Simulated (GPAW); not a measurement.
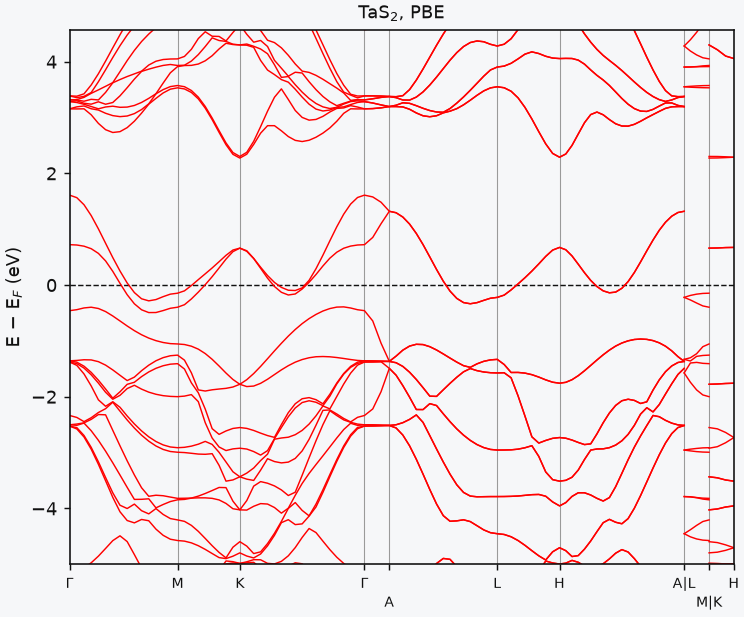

Band structure. Energies are counted from the Fermi level.

### What lattice type does the k path imply?

A hexagonal (primitive) lattice: the path Γ–M–K–Γ–A–L–H–A|L–M|K–H runs through the special points of its Brillouin zone.

Input of the run:

```python
from ase.dft.bandgap import bandgap
from ase.io import write
from ase.spacegroup import crystal
from gpaw import GPAW

# Ta 2b
# S 4f
atoms = crystal(['Ta', 'S'],
                basis=[[0.0, 0.0, 0.75],
                       [0.3333333333, 0.6666666667, 0.37346722]],
                spacegroup=194, setting=1,  # P6_3/mmc
                cellpar=[3.33852022, 3.33852022, 12.55107349, 90.0, 90.0, 120.0],
                primitive_cell=True)

calc = GPAW(mode='fd',
            h=0.2,
            xc='PBE',
            kpts={'size': (6, 6, 2), 'gamma': True},
            occupations={'name': 'fermi-dirac', 'width': 0.05},
            nbands=45,
            convergence={'density': 1e-05, 'energy': 1e-05},
            maxiter=150,
            txt='gpaw.txt')
atoms.calc = calc
energy = atoms.get_potential_energy()
forces = atoms.get_forces()
calc.write('gs.gpw')
write('result.traj', atoms)
print(f'Energy: {energy:.6f} eV')
print('Forces (eV/A):')
print(forces.round(4))
print('Fermi level:', round(calc.get_fermi_level(), 4), 'eV')
print(f'Gap: {bandgap(calc)[0]:.4f} eV, direct: {bandgap(calc, direct=True)[0]:.4f} eV')

path = atoms.cell.bandpath('GMKGALHA,LM,KH', npoints=100, eps=1e-4)
bs_calc = calc.fixed_density(kpts=path, symmetry='off', nbands=70,
                             convergence={'bands': 'CBM+6.0', 'eigenstates': 1e-6}, txt='bands.txt')
bs = bs_calc.band_structure()
bs.write('bs.json')
print(f'Gap on the path: {bandgap(bs_calc)[0]:.4f} eV')
```

System: TaS2, space group P6_3/mmc (No. 194), 6 atoms in the cell.

Computed with GPAW 26.7.0: PBE, GPAW PAW data sets (gpaw-data 1.2.1), no spin polarisation, no spin-orbit coupling, 6×6×2 k mesh, Fermi-Dirac smearing of 0.05 eV.

### Does this material conduct, going by its bands?

A metal: 2 bands cross the Fermi level along this path.

### Which levels at Γ lie nearest to the Fermi level?

At Γ the nearest levels lie 0.46 eV below and 0.72 eV above the Fermi level.

### On which lines of the path do bands cross the Fermi level?

Bands cross the Fermi level on Γ–M, M–K, K–Γ, A–L, L–H and H–A, and not on Γ–A, L–M and K–H.

The k mesh is coarse (spacing up to 0.36 Å⁻¹), so the values aren't converged. Spin-orbit coupling is left out, which matters for Ta. The cell is a database's computed one. Bands are joined in order of energy, so crossings between the computed points show as kinks or gaps.

Cost: the PBE band structure behind this (6 atoms in its input) took 14 min (wall time) on one thread of Intel Xeon 6975P-C (Granite Rapids). The host was shared, so the time is rough.
